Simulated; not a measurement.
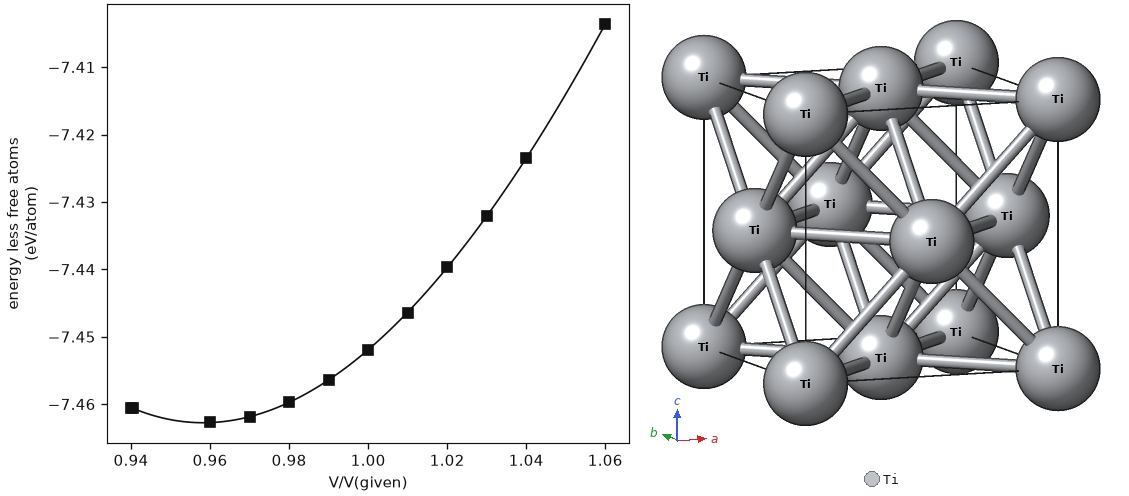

The figure shows the energy less free atoms against V/V(given) for Ti, space group Fm-3m (No. 225). The conventional cell is drawn beside the plot.

Starting cell:
```yaml
crystal:
  lattice:
    - [0.00000, 2.03000, 2.03000]
    - [2.03000, 0.00000, 2.03000]
    - [2.03000, 2.03000, 0.00000]
  atoms:
    - { symbol: Ti, position: [0.00000, 0.00000, 0.00000] }
```

Method: periodic Kohn-Sham DFT of a crystal at fixed atoms, scaled to the stated factor times the given cell; pressure positive in compression, energy less spherical unpolarised free atoms. Level: LDA.

| setting | value |
| --- | --- |
| method | all-electron LAPW |
| relativity | scalar |
| k mesh | 15×15×15 |
| occupations | Fermi–Dirac |
| smearing width | 0.05 eV |
| basis error target | 0.25 (meV/atom) |
| nucleus | Gaussian |

V(given) is 16.73 Å³/atom.

From this curve and the settings, what does the calculation give for the pressure at the same points?

The pressure falls from 2.4 GPa at V/V(given) 0.9400 to −10.4 GPa at 1.0600, and changes sign near 0.958.

| V/V(given) | pressure (GPa) |
| --- | --- |
| 0.9400 | 2.4 |
| 0.9405 | 2.4 |
| 0.9600 | −0.2 |
| 0.9700 | −1.4 |
| 0.9800 | −2.6 |
| 0.9900 | −3.7 |
| 1.0000 | −4.8 |
| 1.0100 | −5.9 |
| 1.0200 | −6.8 |
| 1.0300 | −7.8 |
| 1.0400 | −8.7 |
| 1.0600 | −10.4 |

Run times: 12 timed runs behind this took 6.1 to 8.5 s of wall time each (median 7.6 s), on one thread of Arm Neoverse V2. Launch command: `dft run input.yaml --threads 1 --pin off --max-ram 3072MiB --backend cpu --events-out ev --progress --plain --runs-dir out`. The hosts were shared, so the times are rough. The program was a development build.
